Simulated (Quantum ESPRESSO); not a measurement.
# Projected density-of-states run, with input and output: TaN (part 2 of 2)

The same run, continued: TaN (2 atoms in the cell); Kohn-Sham DFT of a periodic cell, PBEsol, DFT+U, GBRV 1.5 PBEsol, no spin polarisation (Quantum ESPRESSO 7.5); cutoff 761.92 eV, 10×10×10 k-mesh, fermi-dirac of 0.05 eV. The structure derives from a Materials Project entry.

Geometry of the input (Å; fractional positions):
```
0.0000  2.2113  2.2113
2.2113  0.0000  2.2113
2.2113  2.2113  0.0000
Ta 0.5000  0.5000  0.5000
N  0.0000  0.0000  0.0000
```

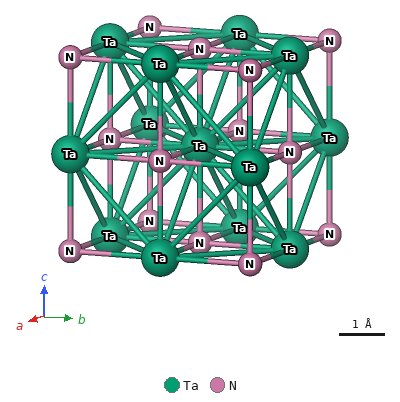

The input geometry (ball-and-stick view of the cell 4 times as large as that of the calculation, set on its symmetry axes, seen slightly off an axis). An atom can appear more than once, as a periodic image.

**Log, continued**
```
   -48.6064 -15.6505 -14.9413 -14.9413   5.7240  11.1555  14.3446  14.3446
    23.3656  23.3656  23.4101  24.8439  29.3603  29.3603  32.5757  32.9377
    32.9377  42.3005

          k = 0.1414-0.0000 0.0000 (  1006 PWs)   bands (ev):

   -48.6633 -14.9385 -14.8878 -14.8878   3.0071  16.0664  17.1746  17.1746
    19.0009  20.4379  20.4379  22.5361  22.7827  24.6008  31.1770  41.9487
    41.9487  43.7362

          k = 0.2121 0.0707-0.0707 (  1016 PWs)   bands (ev):

   -48.6524 -15.0892 -14.9155 -14.9012   3.4880  14.7934  16.3037  16.5507
    19.1159  21.1527  21.2349  23.4536  23.6966  26.3067  32.5481  38.8068
    39.7080  42.2254

          k = 0.2828 0.1414-0.1414 (  1024 PWs)   bands (ev):

   -48.6360 -15.3109 -14.9430 -14.9243   4.2471  13.4293  15.2640  15.6885
    19.7755  22.0118  22.1974  25.1980  25.1982  27.8576  33.4412  36.5760
    36.9681  40.2491

          k = 0.3536 0.2121-0.2121 (  1028 PWs)   bands (ev):

   -48.6190 -15.5085 -14.9596 -14.9562   5.0593  12.2128  14.6126  14.9621
    20.8029  23.0711  23.1612  26.0254  27.0857  28.8988  32.3511  34.6143
    35.3825  40.6888

          k =-0.2828-0.4243 0.4243 (  1037 PWs)   bands (ev):

   -48.6073 -15.6123 -14.9843 -14.9589   5.5892  11.4958  14.3853  14.5324
    22.1275  23.4808  23.4836  25.8227  28.7530  29.3121  31.8615  33.4199
    33.7864  42.4015

          k =-0.2121-0.3536 0.3536 (  1035 PWs)   bands (ev):

   -48.6103 -15.5894 -14.9972 -14.9410   5.4888  11.6189  14.4615  14.5476
    22.3659  22.8149  23.3536  26.0052  28.2439  29.3512  32.1674  33.5615
    34.1710  41.8534

          k =-0.1414-0.2828 0.2828 (  1040 PWs)   bands (ev):

   -48.6249 -15.4483 -14.9883 -14.9129   4.8303  12.5390  14.7625  15.0433
    21.3077  21.6565  23.1573  25.4568  27.2023  28.3792  32.7888  34.7230
    36.7580  39.9975

          k =-0.0707-0.2121 0.2121 (  1027 PWs)   bands (ev):

   -48.6422 -15.2384 -14.9588 -14.8856   3.9980  13.9227  15.4050  15.7817
    20.5768  20.6587  22.0578  23.8809  26.2545  26.6292  33.3997  36.1044
    39.7665  40.1869

          k = 0.0000-0.1414 0.1414 (  1017 PWs)   bands (ev):

   -48.6570 -15.0430 -14.9141 -14.8695   3.3004  15.4360  16.2808  16.6017
    19.8858  20.2058  20.8730  22.8358  24.7234  24.7545  31.9854  39.1634
    41.3717  43.6521

          k = 0.2828-0.0000 0.0000 (  1010 PWs)   bands (ev):

   -48.6446 -15.1240 -14.9535 -14.9535   3.7281  14.1315  16.6968  16.6968
    18.0222  22.2040  22.2040  22.9792  23.4160  27.8471  33.5502  38.5904
    38.8094  38.8094

          k = 0.3536 0.0707-0.0707 (  1024 PWs)   bands (ev):

   -48.6311 -15.2729 -14.9893 -14.9870   4.2131  13.4792  15.8851  16.2962
    18.2634  22.9467  22.9807  24.0034  24.3939  29.0687  34.3937  35.6672
    37.1120  39.0571

          k = 0.4243 0.1414-0.1414 (  1036 PWs)   bands (ev):

   -48.6170 -15.4306 -15.0330 -15.0091   4.7892  12.9215  14.9527  15.6388
    19.1145  23.6784  23.7289  25.6149  25.6881  29.5948  31.9870  35.3486
    35.8400  40.6306

          k =-0.2121-0.4950 0.4950 (  1035 PWs)   bands (ev):

   -48.6069 -15.5235 -15.0881 -15.0051   5.2636  12.4136  14.5256  15.0569
    20.3386  23.7538  23.8171  26.6567  27.4347  29.4754  30.8973  34.4980
    34.7706  42.0114

          k =-0.1414-0.4243 0.4243 (  1032 PWs)   bands (ev):

   -48.6063 -15.5260 -15.1287 -14.9787   5.4253  12.1443  14.5549  14.7135
    21.8496  22.9163  23.1043  26.4734  28.9899  29.0431  31.4771  33.4757
    34.9863  42.1355

          k =-0.0707-0.3536 0.3536 (  1036 PWs)   bands (ev):

   -48.6157 -15.4528 -15.1261 -14.9404   5.1629  12.3545  14.6672  14.8414
    22.0156  22.0276  23.2705  25.0906  28.2464  29.3406  32.2316  33.6331
    36.8299  41.3967

          k = 0.0000-0.2828 0.2828 (  1023 PWs)   bands (ev):

   -48.6290 -15.3446 -15.0612 -14.9049   4.6010  13.0246  14.9159  15.2809
    21.0911  21.4251  23.3031  23.8812  27.2984  28.3250  33.4834  34.0800
    39.3430  40.8344

          k = 0.4243 0.0000-0.0000 (  1030 PWs)   bands (ev):

   -48.6201 -15.3310 -15.0354 -15.0354   4.3443  13.4662  16.5943  16.5943
    17.0650  23.5857  23.8538  23.8538  24.4062  29.8238  33.7165  36.5619
    36.8825  36.8825

          k = 0.4950 0.0707-0.0707 (  1039 PWs)   bands (ev):

   -48.6080 -15.4250 -15.0854 -15.0635   4.5914  13.5744  15.6719  16.3510
    17.7021  24.1829  24.3417  24.5930  25.3686  29.8006  31.5087  36.1312
    36.1632  39.0547

          k =-0.1414-0.5657 0.5657 (  1031 PWs)   bands (ev):

   -48.6009 -15.4674 -15.1676 -15.0626   4.8968  13.6152  14.8255  15.7930
    18.7294  24.2129  24.2901  25.9940  26.6306  29.0534  30.7437  35.3175
    35.7884  40.8378

          k =-0.0707-0.4950 0.4950 (  1040 PWs)   bands (ev):

   -48.6016 -15.4310 -15.2645 -15.0329   5.1708  13.1710  14.5896  15.2320
    20.1208  23.5546  23.6600  26.3256  27.7281  29.8409  31.2548  33.4176
    36.2601  40.7305

          k =-0.0000-0.4243 0.4243 (  1029 PWs)   bands (ev):

   -48.6075 -15.4071 -15.2680 -14.9861   5.2912  12.6002  14.6676  14.8332
    21.8190  22.7695  22.8480  25.3702  29.0787  30.2864  31.5145  32.6624
    36.9063  40.0915

          k = 0.5657-0.0000 0.0000 (  1034 PWs)   bands (ev):

   -48.5966 -15.4827 -15.1020 -15.1020   4.5239  14.0992  16.4151  16.7188
    16.7188  24.1387  24.7488  24.7488  25.5845  28.9826  30.7649  36.6319
    36.6319  39.2364

          k =-0.0707-0.6364 0.6364 (  1031 PWs)   bands (ev):

   -48.5906 -15.5066 -15.1501 -15.1095   4.6201  14.4697  15.5104  16.4983
    17.4959  24.7091  24.7218  24.8547  26.3580  28.0888  30.4231  36.3122
    36.7869  40.4105

          k = 0.0000-0.5657 0.5657 (  1037 PWs)   bands (ev):

   -48.5944 -15.4584 -15.2394 -15.0830   4.8602  14.3778  14.6249  15.8957
    18.5974  24.2294  24.3074  26.1797  26.4695  28.6745  30.9130  34.8522
    36.9839  40.2382

          k =-0.7071 0.0000 0.0000 (  1034 PWs)   bands (ev):

   -48.5851 -15.5378 -15.1276 -15.1276   4.5192  14.6923  16.1882  16.8078
    16.8078  24.3687  24.9373  24.9373  26.2418  27.6660  30.0383  37.0299
    37.0299  40.3215

          k = 0.2828 0.1414 0.0000 (  1024 PWs)   bands (ev):

   -48.6404 -15.2140 -14.9833 -14.9130   3.9922  13.8457  15.7912  15.9695
    19.2346  21.9147  22.3682  23.3563  25.0959  27.8572  33.8318  35.8067
    39.2973  40.3218

          k = 0.3536 0.2121-0.0707 (  1032 PWs)   bands (ev):

   -48.6254 -15.3783 -15.0404 -14.9373   4.6541  12.9453  15.0128  15.3815
    19.9094  22.5761  23.4105  24.4763  26.5368  28.9818  33.0168  34.6188
    37.5793  40.4753

          k =-0.2828-0.4243 0.5657 (  1041 PWs)   bands (ev):

   -48.6120 -15.5115 -15.0690 -14.9677   5.2408  12.2333  14.5732  14.9030
    20.8963  23.3163  23.4741  25.9672  27.6425  29.4865  31.7148  33.9230
    35.5135  42.0917

          k =-0.2121-0.3536 0.4950 (  1036 PWs)   bands (ev):

   -48.6058 -15.5613 -15.0757 -14.9825   5.4837  11.9524  14.4856  14.6760
    21.9912  22.4653  23.8183  26.6691  28.5302  29.1339  31.4840  33.8546
    34.1701  42.4802

          k = 0.4243 0.1414-0.0000 (  1036 PWs)   bands (ev):

   -48.6188 -15.3699 -15.0693 -15.0034   4.5715  13.2522  15.6165  15.7372
    18.5607  23.6798  23.7590  24.1953  25.5939  29.7461  32.6859  35.0645
    37.3202  38.8206

          k =-0.2121-0.4950 0.6364 (  1041 PWs)   bands (ev):

   -48.6082 -15.4469 -15.1361 -15.0303   4.9494  13.1296  14.8942  15.3750
    19.4060  23.7260  24.1499  25.2261  27.0711  29.7681  31.1258  34.5120
    36.3351  40.5719

          k =-0.1414-0.4243 0.5657 (  1037 PWs)   bands (ev):

   -48.6033 -15.4695 -15.1924 -15.0360   5.2207  12.9165  14.5895  15.0609
    20.5634  22.7222  24.2836  26.5597  27.4445  29.9674  31.0883  33.9885
    35.3771  41.3707

          k =-0.0707-0.3536 0.4950 (  1034 PWs)   bands (ev):

   -48.6061 -15.4465 -15.2164 -15.0089   5.2697  12.6979  14.6525  14.8692
    21.5727  22.0751  23.8738  25.7690  28.3561  30.2679  31.3904  33.2134
    36.0765  40.7994

          k = 0.0000-0.2828 0.4243 (  1036 PWs)   bands (ev):

   -48.6144 -15.4182 -15.1579 -14.9682   5.0528  12.6895  14.8443  14.9431
    20.6526  23.2607  23.3577  24.7059  27.9071  29.6936  31.9492  33.7631
    37.2986  40.4099

          k =-0.1414-0.5657 0.7071 (  1037 PWs)   bands (ev):

   -48.5991 -15.4662 -15.1393 -15.0919   4.7157  13.9511  15.4349  15.8311
    18.2317  24.2137  24.7015  24.8127  26.4623  28.9997  30.8631  35.4628
    36.6017  40.1176

          k =-0.0707-0.4950 0.6364 (  1035 PWs)   bands (ev):

   -48.5972 -15.4458 -15.2228 -15.0962   4.9190  14.1285  14.7622  15.4426
    19.1843  23.4520  24.7412  25.7225  26.7686  29.2908  31.1493  34.6385
    36.5006  40.8373

          k = 0.0000-0.4243 0.5657 (  1036 PWs)   bands (ev):

   -48.6011 -15.3582 -15.3345 -15.0607   5.1355  13.4811  14.6205  15.1313
    20.4580  22.5047  24.4066  25.9919  27.1795  30.6674  32.0284  32.7091
    36.5678  40.0847

          k =-0.7071 0.1414 0.0000 (  1030 PWs)   bands (ev):

   -48.5903 -15.4973 -15.1662 -15.1286   4.6949  14.6547  15.3707  15.7974
    18.1616  24.2146  24.9414  25.0401  26.6098  28.1947  30.5432  35.8959
    36.9740  40.6865

          k =-0.1414-0.4243 0.7071 (  1043 PWs)   bands (ev):

   -48.6026 -15.4156 -15.2368 -15.0704   5.0752  13.4826  14.8298  14.9702
    20.3053  22.6306  24.5727  25.4006  27.4702  30.2440  31.5213  33.6603
    36.3423  40.4742

          k =-0.0707-0.3536 0.6364 (  1040 PWs)   bands (ev):

   -48.6011 -15.3775 -15.2927 -15.0933   5.1225  13.6803  14.6581  14.9424
    21.3492  21.3968  24.7482  26.1297  26.5365  31.1698  31.9475  33.1758
    35.9467  40.7181

          k =-0.7071 0.2828 0.0000 (  1042 PWs)   bands (ev):

   -48.5985 -15.3930 -15.2670 -15.1297   5.0059  14.4886  14.6298  14.8090
    20.2041  22.4035  24.9482  25.7001  26.3209  30.5738  31.9228  33.8580
    36.2764  40.3704

     the Fermi energy is    21.5343 ev

!    total energy              =    -161.49764353 Ry
     estimated scf accuracy    <          4.6E-12 Ry
     smearing contrib. (-TS)   =      -0.00039085 Ry
     internal energy E=F+TS    =    -161.49725268 Ry

     The total energy is F=E-TS. E is the sum of the following terms:
     one-electron contribution =      -5.83662592 Ry
     hartree contribution      =      14.69084077 Ry
     xc contribution           =     -47.47153711 Ry
     ewald contribution        =    -123.37630299 Ry
     Hubbard energy            =       0.49637258 Ry

     convergence has been achieved in  11 iterations

     negative rho (up, down):  9.957E-02 0.000E+00

     Forces acting on atoms (cartesian axes, Ry/au):

     atom    1 type  1   force =     0.00000000    0.00000000   -0.00000000
     atom    2 type  2   force =     0.00000000   -0.00000000    0.00000000

     Total force =     0.000000     Total SCF correction =     0.000000

     Computing stress (Cartesian axis) and pressure

     negative rho (up, down):  9.957E-02 0.000E+00
          total   stress  (Ry/bohr**3)                   (kbar)     P=      -49.24
  -0.00033470   0.00000000   0.00000000          -49.24        0.00        0.00
   0.00000000  -0.00033470   0.00000000            0.00      -49.24        0.00
   0.00000000   0.00000000  -0.00033470            0.00        0.00      -49.24

=------------------------------------------------------------------------------=
   JOB DONE.
=------------------------------------------------------------------------------=
```

**File projwfc.out**
```
This program is part of the open-source Quantum ESPRESSO suite
     for quantum simulation of materials; please cite
         "P. Giannozzi et al., J. Phys.:Condens. Matter 21 395502 (2009);
         "P. Giannozzi et al., J. Phys.:Condens. Matter 29 465901 (2017);
         "P. Giannozzi et al., J. Chem. Phys. 152 154105 (2020);
          URL
     in publications or presentations arising from this work. More details at

     ./tmp/pwscf.save/

     IMPORTANT: XC functional enforced from input :
     Exchange-correlation= PBESOL
                           (   1   4  10   8   0   0   0)
     Any further DFT definition will be discarded
     Please, verify this is what you really want

     G-vector sticks info
     --------------------
     sticks:   dense  smooth     PW     G-vecs:    dense   smooth      PW
     Sum        1069     547    163                23409     8363    1459

     Using Slab Decomposition

     negative rho (up, down):  9.957E-02 0.000E+00

     Optimized tetrahedron method (read from file)
     [opt_tetra]  Optimized tetrahedron method is used.

     Calling projwave ....
     Subspace diagonalization in iterative solution of the eigenvalue problem:
     a serial algorithm will be used

  Problem Sizes
  natomwfc =           17
  nbnd     =           18
  nkstot   =          120
  npwx     =         1044
  nkb      =           33

     Atomic states used for projection
     (read from pseudopotential files):

     state #   1: atom   1 (Ta ), wfc  1 (l=0 m= 1)
     state #   2: atom   1 (Ta ), wfc  2 (l=1 m= 1)
     state #   3: atom   1 (Ta ), wfc  2 (l=1 m= 2)
     state #   4: atom   1 (Ta ), wfc  2 (l=1 m= 3)
     state #   5: atom   1 (Ta ), wfc  3 (l=2 m= 1)
     state #   6: atom   1 (Ta ), wfc  3 (l=2 m= 2)
     state #   7: atom   1 (Ta ), wfc  3 (l=2 m= 3)
     state #   8: atom   1 (Ta ), wfc  3 (l=2 m= 4)
     state #   9: atom   1 (Ta ), wfc  3 (l=2 m= 5)
     state #  10: atom   1 (Ta ), wfc  4 (l=0 m= 1)
     state #  11: atom   1 (Ta ), wfc  5 (l=1 m= 1)
     state #  12: atom   1 (Ta ), wfc  5 (l=1 m= 2)
     state #  13: atom   1 (Ta ), wfc  5 (l=1 m= 3)
     state #  14: atom   2 (N  ), wfc  1 (l=0 m= 1)
     state #  15: atom   2 (N  ), wfc  2 (l=1 m= 1)
     state #  16: atom   2 (N  ), wfc  2 (l=1 m= 2)
     state #  17: atom   2 (N  ), wfc  2 (l=1 m= 3)

[... projections at each k point ...]
Lowdin Charges:

     Atom #   1: total charge =  12.6011, s =  2.2131,
     Atom #   1: total charge =  12.6011, p =  6.8046, pz=  2.2682, px=  2.2682, py=  2.2682,
     Atom #   1: total charge =  12.6011, d =  3.5834, dz2=  0.5485, dxz=  0.8288, dyz=  0.8288, dx2-y2=  0.5485, dxy=  0.8288,
     Atom #   2: total charge =   5.3587, s =  1.2944,
     Atom #   2: total charge =   5.3587, p =  4.0643, pz=  1.3548, px=  1.3548, py=  1.3548,
     Atom #   2: total charge =   5.3587, d =  0.0000, dz2=  0.0000, dxz=  0.0000, dyz=  0.0000, dx2-y2=  0.0000, dxy=  0.0000,
     Spilling Parameter:   0.0022

=------------------------------------------------------------------------------=
   JOB DONE.
=------------------------------------------------------------------------------=
```

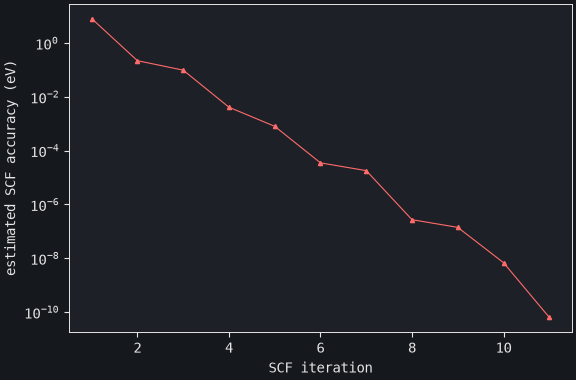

Convergence of the self-consistent field: estimated SCF accuracy against the iteration. The field takes 11 iterations in all.

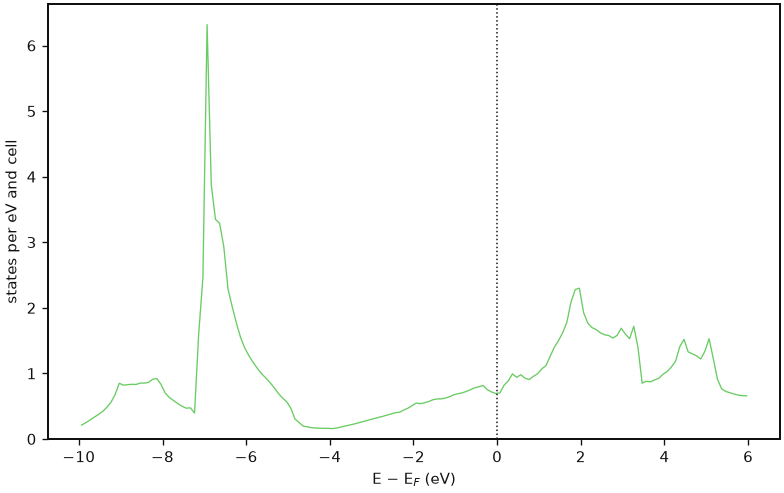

Density of states from the levels on the mesh of the run, whose fine structure reflects that mesh, with energies from the Fermi level of the run. At the top of the window the curve may fall because the computed bands end.

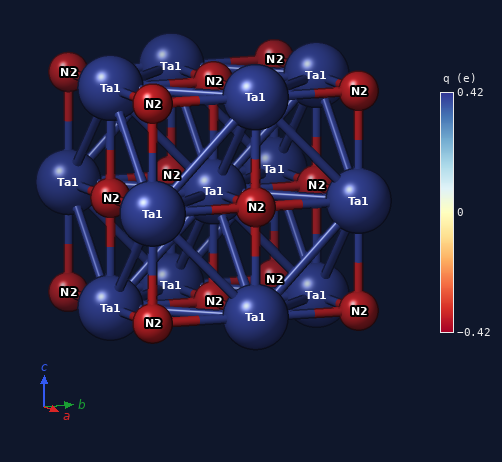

Löwdin charges, as the colour of each atom (ball-and-stick view of the cell 4 times as large as that of the calculation, set on its symmetry axes, seen slightly off an axis; atoms are numbered from 1 in the order of the input). By element: Ta +0.40 and N −0.36 e.

Time and hardware: the Quantum ESPRESSO run behind this (2 atoms in its input) took 25 s of wall time on 2 MPI ranks of Arm Neoverse V2. The host was shared with other jobs.
